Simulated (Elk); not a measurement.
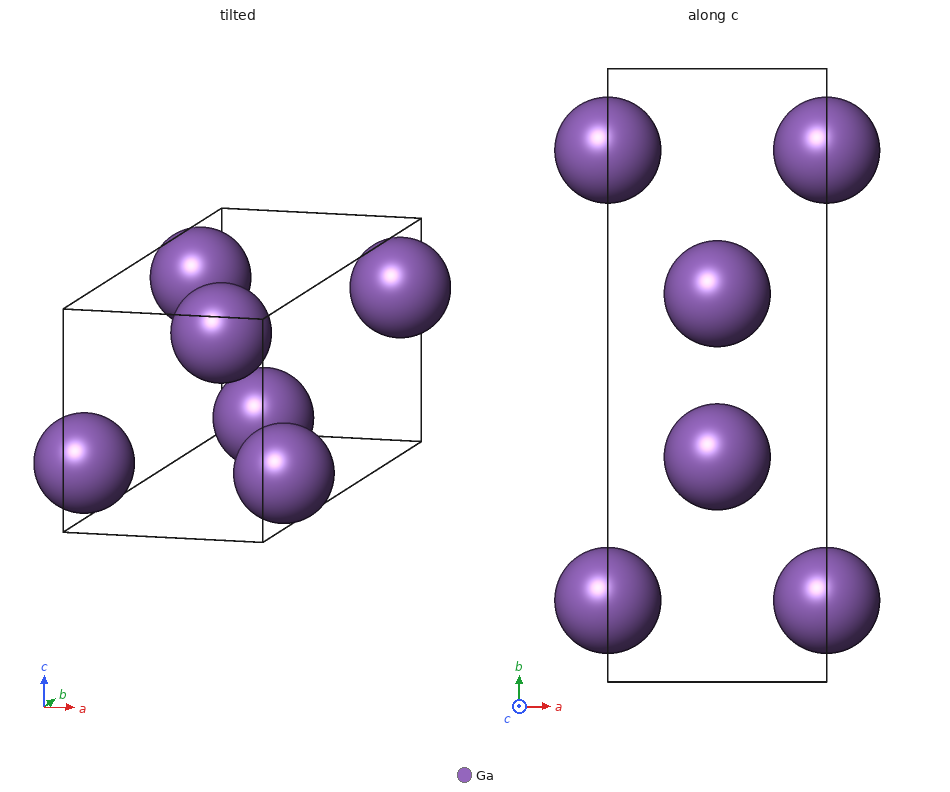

The image is a spheres-only drawing of a crystal, viewed slightly off an axis and along the c axis. Thin lines show the conventional unit cell, with boundary atoms drawn in all their periodic places.

Explain the picture.

The element is gallium. The atoms follow space group Cmcm (No. 63); the Bravais lattice is base-centred orthorhombic. The cell holds four atoms.

The structure was taken from a measured structure from the Crystallography Open Database. The cell was then strained or its atoms displaced on purpose. A calculation with Elk used it as input.

Timing: the Elk run behind this (2 atoms in its input) took 38 s of wall time on one thread of Arm Neoverse V1. Launch command: `OMP_NUM_THREADS=1 elk`. The host was shared, so the time is rough.
